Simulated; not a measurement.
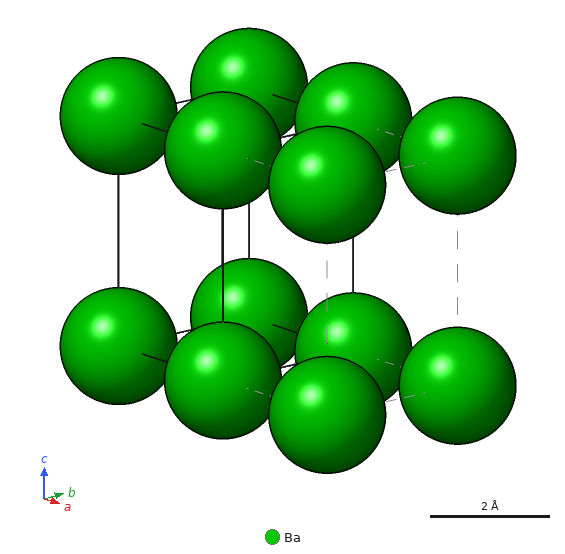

We look at a spheres-only model of the crystal slightly off an axis. The drawing covers 2×1×1 cells, and the solid lines enclose one simulation cell.

Input for the calculation:
```yaml
crystal:
  lattice:
    - [4.3116136979, 0.0, 0.0]
    - [-2.155806849, 3.3605702943, 0.0]
    - [0.0, 0.0, 3.9134133]
  atoms:
    - { symbol: Ba, position: [0.0, 0.0, 0.0] }
basis:
  ecutwfc: 420
kpoints:
  mp_grid: { grid: [15, 15, 12] }
hamiltonian:
  xc: lda
scf:
  occupations: { method: gaussian, width: 0.15 }
output:
  forces: true
  stress: true
  eigenvalues: true
```

Setup: unnamed code, DFT LDA, scalar-relativistic, plane waves, PAW; plane waves to 420 eV, the zone sampled with 15×15×12 points, Gaussian smearing of 0.15 eV, no spin polarisation.

Question: Does it come out as a metal, or with a gap?

Answer: No gap: in this calculation bands cross the Fermi level.

Question: Under what pressure is the structure?

Answer: The computed pressure is -0.7 GPa (stretched: it would shrink). The stress isn't hydrostatic: its largest component is 1.4 GPa in size.

Starting structure: a structure listed in the Materials Project. The cell was then strained or its atoms displaced on purpose. The program was used for an electronic-structure calculation on it.

The LDA single point behind this needed 15 s of wall time on one thread (processor not recorded). The program was a development build.
